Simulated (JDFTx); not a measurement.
# A series of single points on ZrS

System: ZrS (2 atoms in the cell).
Method: Kohn-Sham DFT of a periodic cell, PBE, PseudoDojo-SR-PBE-0.5-standard, no spin polarisation (JDFTx 1.7.0 (patched build)).

The 7 runs differ only in the geometry, by an even scaling of the cell at fixed fractional positions. The structure derives from an entry of the Crystallography Open Database.

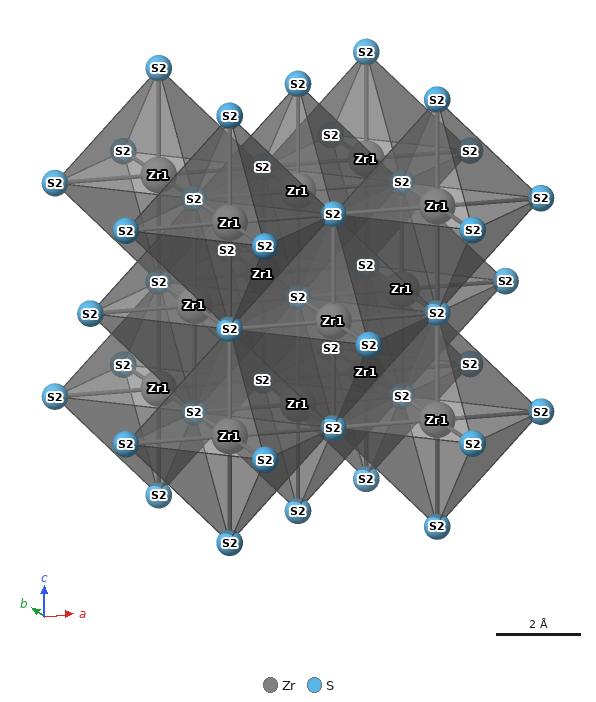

Figure 1. The structure of run 4 (polyhedral view of the cell 4 times as large as that of the calculation, set on its symmetry axes, seen slightly off an axis; polyhedra are completed across the faces of the cell; atoms are numbered from 1 in the order of the input).

### Input of run 4
```
lattice \
    0.0000000000     4.9605310771     4.9605310771 \
    4.9605310771     0.0000000000     4.9605310771 \
    4.9605310771     4.9605310771     0.0000000000
coords-type Lattice
ion Zr     0.0000000000     0.0000000000     0.0000000000 1
ion S      0.5000000000     0.5000000000     0.5000000000 1

ion-species pseudo/Zr.upf
ion-species pseudo/S.upf
elec-cutoff 33
elec-ex-corr gga-PBE
kpoint-folding 9 9 9
elec-smearing Fermi 0.0018374661
elec-n-bands 15
electronic-SCF nIterations 100 energyDiffThreshold 1e-08
electronic-minimize nIterations 30 energyDiffThreshold 1e-7
forces-output-coords Cartesian

dump-name run.$VAR
dump End Ecomponents EigStats BandEigs Kpoints Forces Stress
```

Command:
```bash
jdftx -c 1 -i ZrS.in -o ZrS.out
```

Lattice vectors (Å) and fractional positions of run 4:
```
   0.000000    2.625000    2.625000
   2.625000    0.000000    2.625000
   2.625000    2.625000    0.000000
Zr  0.000000  0.000000  0.000000
S   0.500000  0.500000  0.500000
```

Run 2 differs from it as follows:
```diff
-    0.0000000000     4.9605310771     4.9605310771 \
-    4.9605310771     0.0000000000     4.9605310771 \
-    4.9605310771     4.9605310771     0.0000000000
+    0.0000000000     4.8934886549     4.8934886549 \
+    4.8934886549     0.0000000000     4.8934886549 \
+    4.8934886549     4.8934886549     0.0000000000
```

### Results, with one run withheld

| run | volume per atom (Å³) | free energy per atom, from the lowest run given (meV) | pressure (GPa) |
| --- | --- | --- | --- |
| 1 | 17.003 | 18.92 | 7.45 |
| 2 | 17.364 | ? | ? |
| 3 | 17.726 | 0.00 | 1.12 |
| 4 | 18.088 | 0.51 | −1.56 |
| 5 | 18.450 | 6.74 | −3.95 |
| 6 | 18.811 | 18.08 | −6.09 |
| 7 | 19.173 | 33.99 | −8.00 |

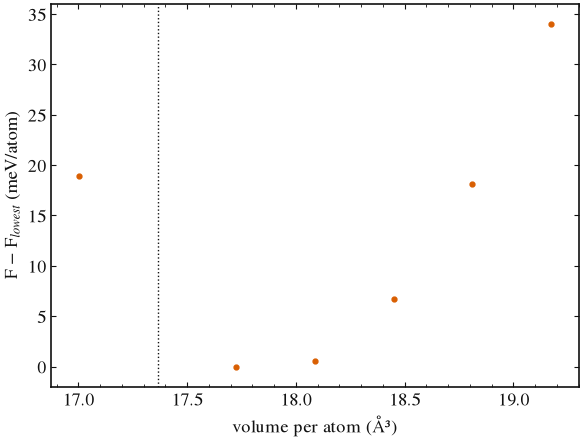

Figure 2. Free energy per atom of the runs given; the dotted line marks run 2.

Fit the runs given and predict run 2.

A cubic polynomial in V^(−2/3) (the Birch–Murnaghan form), fitted to the 6 runs given, misses them by at most 0.01 meV per atom. With x = V^(−2/3) − 0.14461 Å⁻², it reads F = 1.64 − 2598.1 x + 7.7622e+05 x² + 1.4844e+06 x³ (meV per atom). At run 2 it gives 5.89 meV per atom, and the run itself gives 5.89. The slope of the fit gives a pressure −dF/dV of 4.14 GPa there, and the run prints 4.11 GPa. The fit has its minimum at 17.875 Å³ per atom, where V d²F/dV² gives 134 GPa: the bulk modulus at this level, since symmetry fixes the shape and the positions.

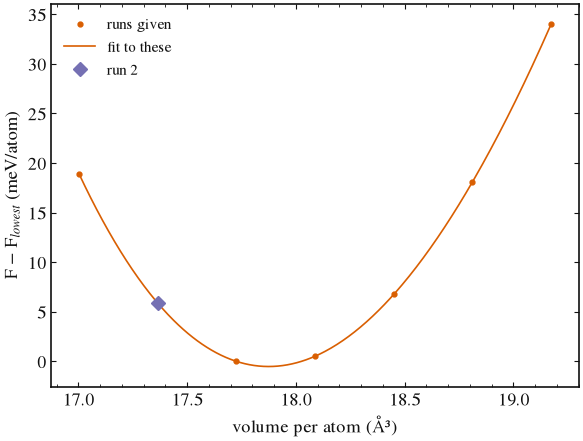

Figure 3. The fit and the withheld run.

### Some lines of the output (run 2)
```
[...]
unit cell volume = 234.361
     Etot =      -57.7303523441110116
        F =      -57.7307617814895622
	HOMO-LUMO gap: +0.004543
	Optical gap  : +0.010803 at state 6 ( [ +0.000000 +0.111111 +0.222222 ] spin 0 )
```

Time and hardware: 7 timed runs behind this (PBE equation of state; inputs of 2 atoms) needed 45 to 58 s of wall time each (median 56 s), on one thread of Arm Neoverse V1. The hosts were shared with other jobs.
